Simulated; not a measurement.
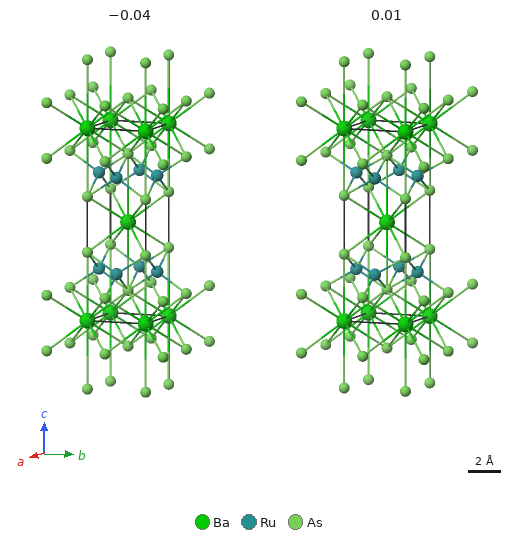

Crystalline BaAs$_{2}$Ru$_{2}$ (set up in I4/mmm), held at several strains, with the atoms relaxed (per unit of the tabulated number the cell is strained by 1.0 along b, 1.0 along a). The picture shows the first and the last member. The picture is a ball-and-stick view of the conventional cell (2 times the calculation's cell), seen slightly off an axis. Lengths and directions refer to the drawn axes.

Computed with an electronic-structure code: PBEsol, built-in PAW. Settings: plane-wave cutoff 420 eV; k-point mesh 8 × 8 × 8; occupations fermi-dirac; smearing width 0.05 eV; no spin polarisation; atoms relaxed in a fixed cell; force threshold 0.01 eV/Å.

```tsv
strain	energy (meV/atom)
−0.04	16.08
−0.02	−4.96
−0.01	?
0	0.00
0.01	11.49
```

### One row is withheld. What does the calculation give there?

A parabola through three neighbouring rows (−0.02, 0, 0.01) gives, with Lagrange weights, (0.3333)(−4.96) + (1.0000)(0.00) + (−0.3333)(11.49) = −5.48 meV/atom. The calculation gives −5.58 meV/atom. The estimate is 0.10 meV/atom too high. The lowest tabulated energy lies at −0.01, so the unstrained cell isn't a minimum along this strain at this level. From the first member to the last: As–Ba 3.354 → 3.531 Å, Ru–Ru 2.832 → 2.979 Å, As–Ba 4.415 → 4.317 Å.

The whole series:

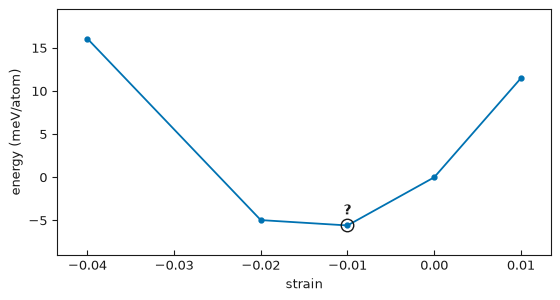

Whether another phase lies lower wasn't checked.

Timing: 5 timed runs behind this (PBEsol relaxation; inputs of 5 atoms) took 38 to 69 s of wall time each (median 59 s), on one thread of Intel Xeon at 2.3 GHz. Launch command: `dft run input.yaml --threads 1 --pin off --max-ram 3584MiB --backend cpu --events-out ev --progress --plain --runs-dir out`. The hosts were shared, and the program was a development build.
